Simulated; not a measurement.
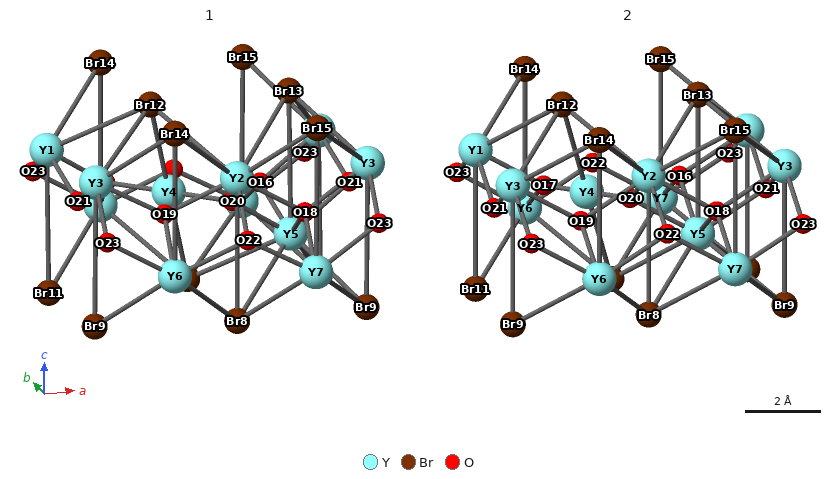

Two geometries of a defect cell of composition Y₇Br₈O₈ (cell charge −3) (started half-way along a vacancy jump, in the symmetry of that start), drawn at one scale. One is the start of a relaxation, the other its converged end. The picture is a ball-and-stick view of the atoms within 5.8 Å of the atom that moves most (axes of the cell of the calculation), seen slightly off an axis.

Computed with an electronic-structure code, DFT PBEsol, scalar-relativistic, plane waves, PAW. (plane-wave cutoff 420 eV; k-point mesh 4 × 4 × 2; occupations gaussian; smearing width 0.05 eV; no spin polarisation; atoms relaxed in a fixed cell; force threshold 0.02 eV/Å; at most 60 steps)

**Which of the two is the end point?**

Structure 1 is the relaxed one. Over 7 geometry steps the energy falls by 25.055 eV per cell of the calculation. Largest force component: 27 eV/Å at the start, 0.0084 eV/Å at the end. The largest moves, 0.62 Å, are those of O atoms. By element the largest moves are O 0.62 Å, Br 0.35 Å, Y 0.30 Å. The lattice vectors keep their values. Near-neighbour distances that change, for instance: O–Y 1.345 → 1.967 Å, Y–Y 3.211 → 3.486 Å, Br–Y 3.146 → 3.376 Å, Br–Y 3.068 → 2.860 Å. Bond angles that change, for instance: Y–O–Y 105.0° → 123.4°, Y–O–Y 105.0° → 115.9°, Y–O–Y 127.5° → 118.3°.

Limits of the set-up: the periodic images lie only 7.6 Å apart, so the values are limited by the cell's size; the cell is charged, on a uniform background, and energies carry no finite-size correction.

Timing: the PBEsol relaxation behind this (23 atoms in its input) took 88 s (wall time) on 4 threads of AMD EPYC 9R14 (Zen 4), with a peak memory of 1.9 GiB. The command was `dft run input.yaml --threads 4 --pin off --max-ram 9216MiB --backend cpu --events-out ev --progress --plain --runs-dir out`. The host was shared, and the program was a development build.
